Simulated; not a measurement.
```
CELL_PARAMETERS angstrom
0.00000 3.26416 -3.26416
3.26416 -3.26416 0.00000
-3.27308 -3.27308 -3.27308
ATOMIC_POSITIONS crystal
Ag 0.66667 0.33333 0.83333
Ag 0.33333 0.66667 0.66667
Ag 0.00000 0.00000 0.50000
Ag 0.66667 0.33333 0.33333
Ag 0.33333 0.66667 0.16667
Ag 0.00000 0.00000 0.00000
```

Space group Im-3m; a cell that goes back to a database of computed crystals (as listed there, or changed since), not necessarily the ambient phase.

Method: DFT r2SCAN, scalar-relativistic, plane waves, PAW.

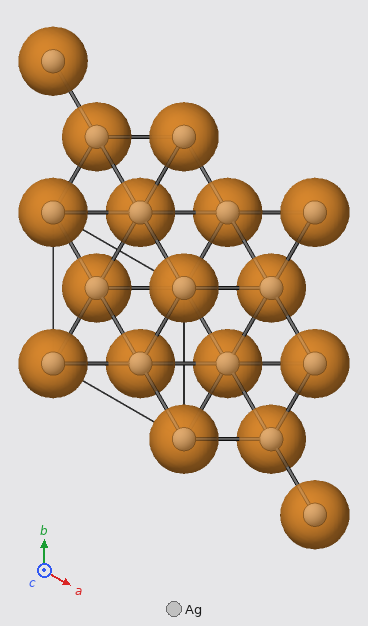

Ag. Isosurface of the valence pseudo-density at 0.5 e/Å³ (orange), seen along the c axis. Sticks mark near contacts.

Core electrons are frozen (PAW), and the valence fields are smoothed inside the atomic spheres.

> Which contacts does the surface bridge?

At this value the density breaks into separate islands; it holds about 85 % of the electrons treated as valence (semicore included). It bridges none of the near contacts. It is pinched off along the sampled Ag–Ag (2.83 Å) contacts. On the grid the lowest density along these lines, outside the cores, is 0.23 e/Å³ (Ag–Ag, 2.83 Å).

> Metal or insulator at this level of theory?

It is gapless in this calculation (a metal or semimetal).

Time and hardware: the r2SCAN cell relaxation behind this (6 atoms in its input) needed 2.2 min of wall time on one thread of Intel Xeon Platinum 8488C (Sapphire Rapids), with a peak memory of 1.1 GiB. The command was `dft run input.yaml --threads 1 --pin off --max-ram 2560MiB --backend cpu --events-out ev --progress --plain --runs-dir out`. The host was shared, so the time is rough. The program was a development build.
